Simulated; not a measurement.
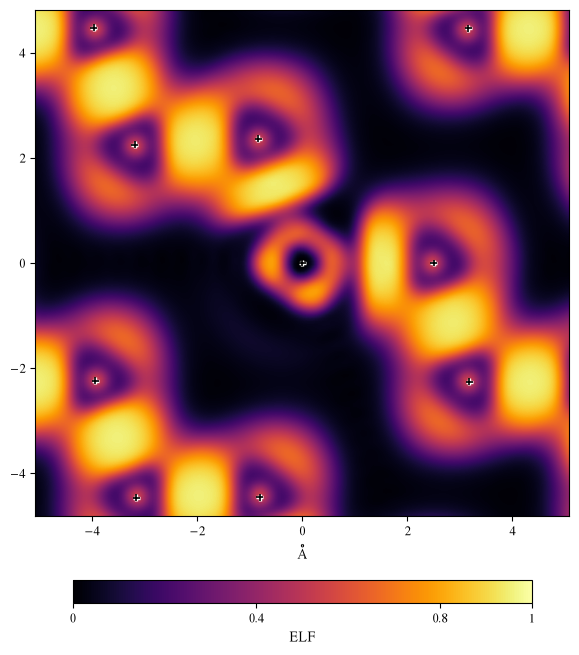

The ELF on a plane through atoms (crosses mark nuclei in the plane).

Method: DFT PBE, scalar-relativistic, plane waves, PAW.

Candidates:
A. In$_{16}$O$_{23}$ (cell charge +2, with a compensating background) (cell with a defect), a = 8.10 Å, b = 8.10 Å, c = 8.10 Å, α = 86.97°, β = 86.97°, γ = 86.97°. The program warned that a starting moment wasn't kept; spin-polarised, but the moments vanished.
B. Zn$_{17}$O$_{18}$ (cell with a defect), a = 7.76 Å, b = 7.76 Å, c = 7.76 Å, α = 78.63°, β = 78.63°, γ = 78.63°. Spin-polarised.
C. TiSi$_{31}$ (cell with a defect), a = 9.47 Å, b = 9.47 Å, c = 9.47 Å, α = 109.47°, β = 109.47°, γ = 109.47°. Computed without spin polarisation.

### Which system is this?

Candidate C: TiSi$_{31}$ on the (001) plane of the calculation cell, which holds Ti and Si. Si–Si (2.35 Å): the ELF peaks at about 0.95 between the atoms: a shared electron pair. Ti–Si (2.51 Å): the ELF peaks at about 0.95 in the valence shell of Si, 0.9 Å from its nucleus, and is about 0.85 at the midpoint.

Run times: 3 timed runs behind this (PBE relaxation; inputs of 32 to 39 atoms) needed 10 s to 2.5 min of wall time each, on 8 threads of Arm Neoverse V1 or Arm Neoverse V2. The hosts were shared with other jobs. The program was a development build.
